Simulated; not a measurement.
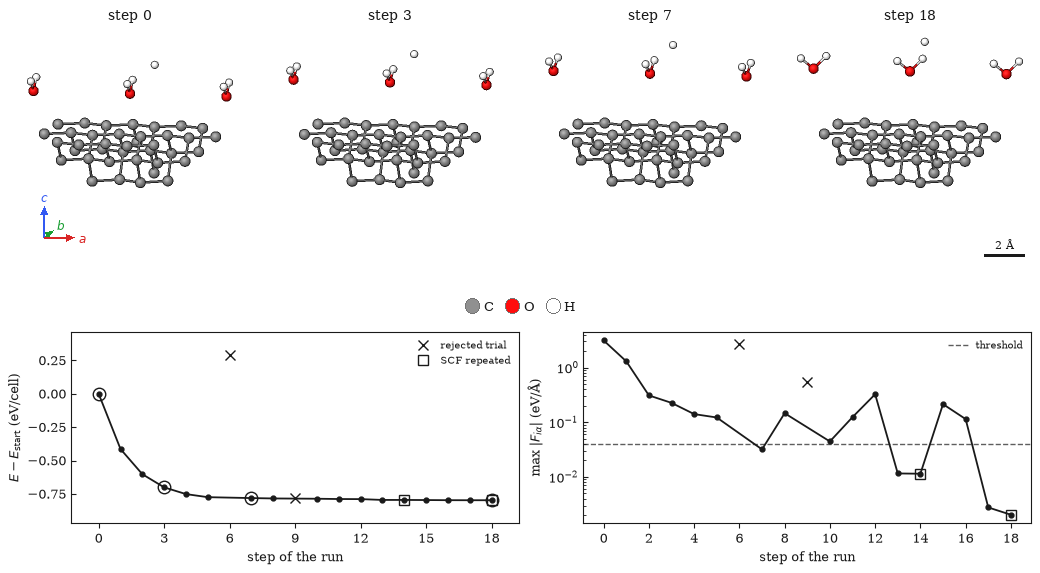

Frames of a constrained relaxation of a slab of composition H$_{2}$C$_{48}$O (cut from the Fd-3m phase), marked on the history of the run. A ball-and-stick model of the atoms within 5.8 Å of the atom that moves most (axes of the 2 × 1 repeat of the cell, outlined in the plane, without the vacuum (origin shifted)), seen slightly off an axis.

Case: 1 H2O a cell, donor, over a bridge C-C site. The slab is the (1 1 0) face of C with H2O on it. 24 atoms are held fixed.

Level of theory: DFT PBE+D3(BJ), scalar-relativistic, plane waves, PAW. Set-up: plane-wave cutoff 420 eV; k-point mesh 3 × 2 × 1; occupations gaussian; smearing width 0.05 eV; no spin polarisation; dipole correction; atoms relaxed in a fixed cell; force threshold 0.04 eV/Å; at most 100 steps.

What happens along the run?

The largest moves, 1.30 Å, are those of H atoms. By element the largest moves are H 1.30 Å, O 1.15 Å. C stays in place. The cell stays as it was. Near-neighbour distances that change, for instance: H–O 0.990 → 0.969 Å. Over 14 accepted moves (18 points after the start) the energy falls by 0.797 eV per cell of the calculation. The largest force component left free by the constraints goes from 3.1 to 0.002 eV/Å. The line search rejected the trial steps at points 6, 9 of the run, counted from 0. 2 steps only repeated the SCF at the same geometry. The forces were under the threshold at step 7 (counted from 0), but the run went on from there. From step 0 to 3: the O atom moves most (0.59 Å), energy −0.701 eV per cell of the calculation. From step 3 to 7: H atoms move most (0.47 Å), energy −80.2 meV per cell of the calculation. From step 7 to 18: H atoms move most (0.55 Å), energy −16.1 meV per cell of the calculation.

```
step  E − E(0), meV/atom  largest force component, eV/Å                         note
   0                0.00                         3.1247                             
   1               -8.11                         1.2979                             
   2              -11.81                         0.3091                             
   3              -13.74                         0.2259                             
   4              -14.73                         0.1407                             
   5              -15.18                         0.1221                             
   6                5.70                         2.6771                     rejected
   7              -15.31                         0.0319                             
   8              -15.37                         0.1461                             
   9              -15.32                         0.5475                     rejected
  10              -15.41                         0.0445                             
  11              -15.45                         0.1239                             
  12              -15.47                         0.3248                             
  13              -15.59                         0.0116                             
  14              -15.59                         0.0114  same geometry, SCF repeated
  15              -15.60                         0.2140                             
  16              -15.62                         0.1142                             
  17              -15.63                         0.0028                             
  18              -15.63                         0.0020  same geometry, SCF repeated
```

Limits of the set-up: the k-point mesh may be coarse for a cell with partly filled bands; the periodic images lie only 5.0 Å apart, so the values are limited by the cell's size.

Run time: a run of the PBE+D3(BJ) relaxation behind this (51 atoms in its input) needed 5.4 min on 4 threads of Arm Neoverse V2, with a peak memory of 2.2 GiB. Command: `dft run input.yaml --threads 4 --pin off --max-ram 10240MiB --backend cpu --events-out ev --progress --plain --runs-dir out`. The host was shared, and the program was a development build.
